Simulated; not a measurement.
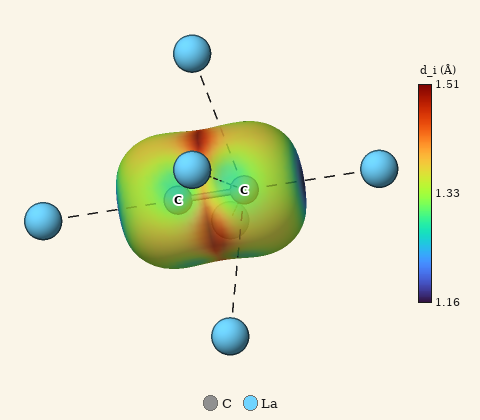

Hirshfeld surface computed for one C$_{2}$ unit (covalently bonded non-metal atoms) in LaC₂ in space group I4/mmm, coloured by d_i. Dashed lines lead to the closest neighbours outside.

The surface is where the fragment's share of the procrystal density (the sum of the densities of spherically averaged neutral Hartree-Fock atoms) equals one half. d_i and d_e are the distances from the surface to the nearest nucleus inside and outside. From Rb on the atoms have core potentials, so only their outer electrons count.

Origin of the cell: the end point of a relaxation with DFT PBE, scalar-relativistic, plane waves, PAW.

Space group I4/mmm (No. 139). a = 3.951 Å, b = 3.951 Å, c = 6.576 Å, α = 90.00°, β = 90.00°, γ = 90.00°
```csv
atom,site,symmetry,x,y,z
La,2a,4/mmm,0.0000,0.0000,0.0000
C,4e,4mm,0.0000,0.0000,0.4016
```

> What is the shortest distance from the fragment to an atom outside it?

C–La, 2.64 Å.

> How is the surface shared among contacts (nearest atom inside ··· nearest atom outside)?

C···La 96 %, C···C 3.9 %. The surface faces 6 neighbours with more than 2 % of its area each: 6 La.

> Give the size and shape of the surface.

It encloses about 16.8 Å³, has an area of about 33 Å² and a globularity of 0.96 (1 for a sphere).

The PBE cell relaxation behind this (3 atoms in its input) needed 96 s (wall time) on one thread of Arm Neoverse V1, with a peak memory of 0.54 GiB. Command: `dft run input.yaml --threads 1 --pin off --max-ram 2048MiB --backend cpu --events-out ev --progress --plain --runs-dir out`. The host was shared with other jobs. The program was a development build.
